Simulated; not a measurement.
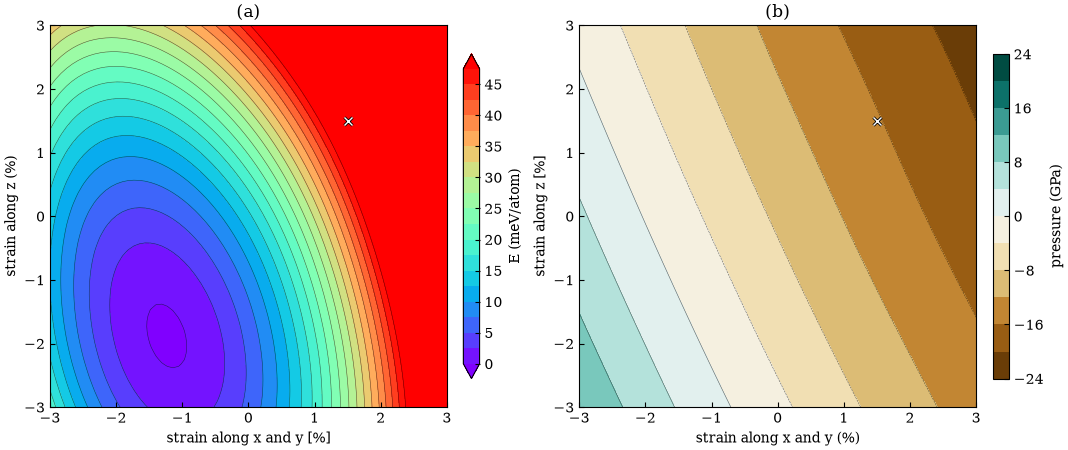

ZrZnN2 (P3m1, No. 156; 4 atoms in the cell). The cell is strained homogeneously, by one strain along x and y and another along z, with fractional coordinates fixed (x along [1 0 0], z along [0 0 1] of the conventional cell). Coordinates scanned: (1) strain along x and y; (2) strain along z. The scan uses a 5 × 5 grid. At 1 point there is no value. All energies are given in meV/atom relative to the lowest grid point. The reference cell is the one listed in the database, not relaxed at this level. All numbers below come from an electronic-structure code, DFT LDA, scalar-relativistic, plane waves, PAW. Settings: cutoff 420 eV, k-mesh 9×9×6 in the order of the run's cell vectors, gaussian smearing 0.05 eV, no spin polarisation.

Panel (a) is the energy; panel (b) is the computed pressure, in GPa.

The picture shows filled contours, crosses at grid points without a value, one colour for all values above the top of the scale. Between grid points the surface is interpolated.

**How does the pressure vary over the map, and what is it at the lowest grid point?**

It runs from −21.7 GPa at strain along x and y = 3.0 %, strain along z = 3.0 % to 11.6 GPa at strain along x and y = −3.0 %, strain along z = −3.0 %. At the lowest grid point, strain along x and y = −1.5 %, strain along z = −1.5 %, it is 0.5 GPa.
